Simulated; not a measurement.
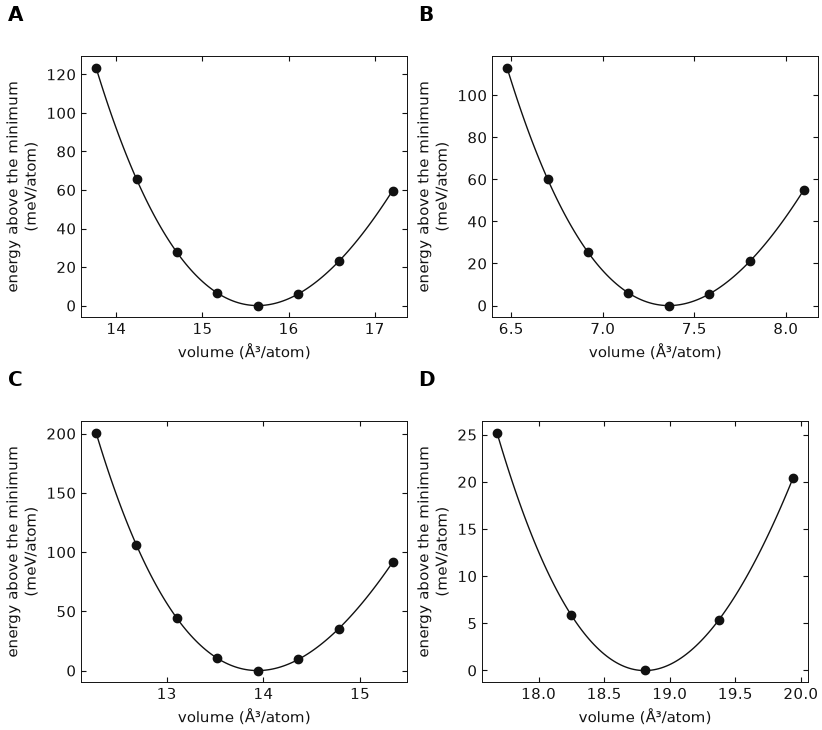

Each panel shows the energy above the minimum against volume for one of these solids: CrB₄, Immm (No. 71); TaAl₃, I4/mmm (No. 139); TiGeSb, P4/nmm (No. 129); TiRh₃, Pm-3m (No. 221).

How it was computed, with an electronic-structure code: third-order Birch-Murnaghan fit to density functional energies at scaled volumes of the given relaxed cell, shape and atoms relaxed at each volume (as far as symmetry leaves them free); energies count from the fitted minimum; plane waves with PAW datasets, Γ-centred k mesh. Level: r2SCAN, no spin polarisation.

Which panel belongs to which solid?

Answer. A is TaAl₃ (energy above the minimum from 0.0 meV/atom to 123.4 meV/atom, V0 15.64 Å³/atom, B0 143 GPa); B is CrB₄ (energy above the minimum from 0.0 meV/atom to 113.0 meV/atom, V0 7.36 Å³/atom, B0 278 GPa); C is TiRh₃ (energy above the minimum from 0.0 meV/atom to 200.7 meV/atom, V0 13.94 Å³/atom, B0 251 GPa); D is TiGeSb (energy above the minimum from 0.0 meV/atom to 25.2 meV/atom, V0 18.81 Å³/atom, B0 107 GPa).

For CrB₄, limits of the calculation: no spin polarisation, a magnetic state may lie lower.

Time and hardware: 29 of the runs behind this (inputs of 4 to 6 atoms) took 22 s to 7.3 min of wall time each (median 3.2 min), on one thread of Arm Neoverse V1. The hosts were shared, and the program was a development build.
